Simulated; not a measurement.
A periodic structure is given below.

```cif
data_structure
_symmetry_space_group_name_H-M 'P 1'
_symmetry_Int_Tables_number 1
_cell_length_a 2.5299
_cell_length_b 2.5299
_cell_length_c 8.2681
_cell_angle_alpha 90.000
_cell_angle_beta 90.000
_cell_angle_gamma 120.000
_cell_volume 45.83
loop_
_atom_site_label
_atom_site_type_symbol
_atom_site_fract_x
_atom_site_fract_y
_atom_site_fract_z
_atom_site_occupancy
C1 C 0.33333 0.66667 0.50000 1
C2 C 0.66667 0.33333 0.50000 1
```

Question: Describe what this structure looks like.

Answer: The element is carbon. The cell holds two atoms. The coordination shell of C holds three C in a trigonal planar arrangement at 1.46 Å. The contacts within bonding distance build C layers parallel to (001).

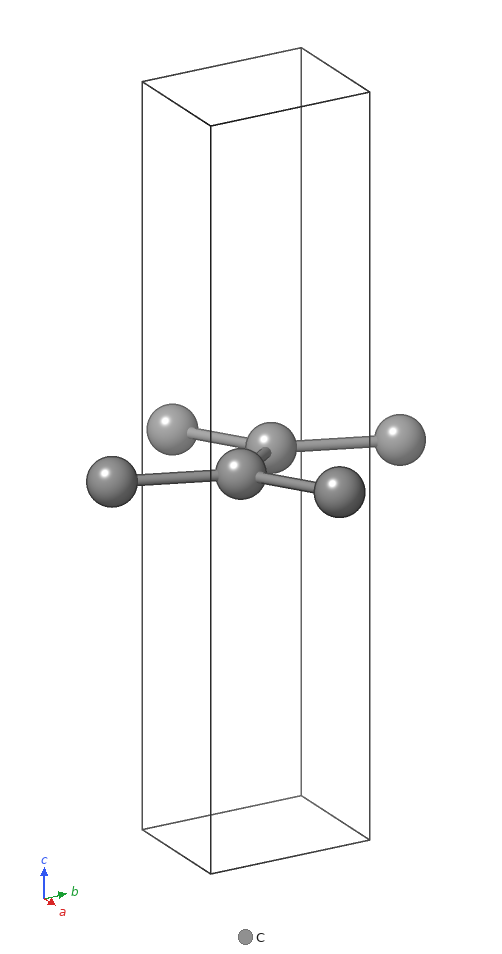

The image is a ball-and-stick drawing of a crystal, viewed slightly off an axis. The parallelepiped is the simulation cell. Periodic images bonded to atoms of the box are shown as well. Colours: carbon grey.

Starting structure: a structure listed in the Materials Project. The cell was then strained or its atoms displaced on purpose. It was run through an electronic-structure code as a DFT input.

At this level of theory the cell isn't at rest (stretched, at -10 GPa), so its distances can differ from those at equilibrium, the more so the softer the solid.

The LDA single point behind this (2 atoms in its input) took 4.7 s on one thread (processor not recorded). The program was a development build.
